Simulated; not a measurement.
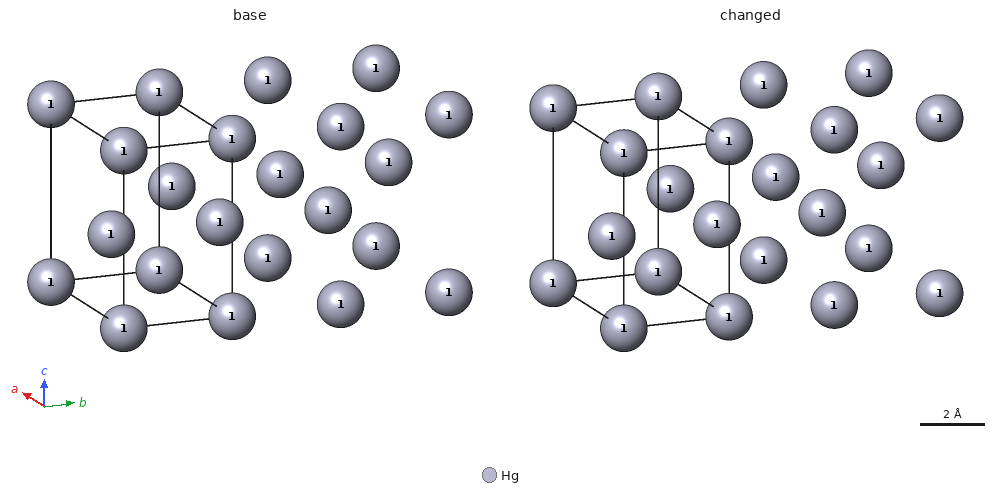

Left: a symmetric starting cell of Hg. Right: the same structure after one change, at the same scale. The picture is a spheres-only view of the conventional cell (3 times the calculation's cell), repeated 1 × 3 × 1 with one cell outlined, seen from a free direction. Lengths and directions refer to the drawn axes.

Computed with an electronic-structure code, DFT PBEsol, scalar-relativistic, plane waves, PAW. Settings: plane-wave cutoff 420 eV; k-point mesh 15 × 15 × 15; occupations gaussian; smearing width 0.1 eV; no spin polarisation.

### What distinguishes the right structure from the left one?

The cell is strained by −1.4 % along c and −2.9 % across it (volume −7.0 %), the atoms keeping their fractional coordinates. No relaxation follows. The starting cell wasn't computed here and needn't be at equilibrium, so the pressure needn't be due to the change alone.

### What does the change do?

Among the bonded contacts that change: Hg–Hg 2.997 → 2.935 Å. The space group stays R-3m (No. 166). The pressure is 5.4 GPa (not all of it need come from the change, since the unchanged cell can be under pressure at this level too). The principal stresses (compression positive) are 5.7 GPa along c and 5.2 GPa across it. All forces vanish by symmetry.

The PBEsol single point behind this took 3.5 s on one thread (processor not recorded). The program was a development build.
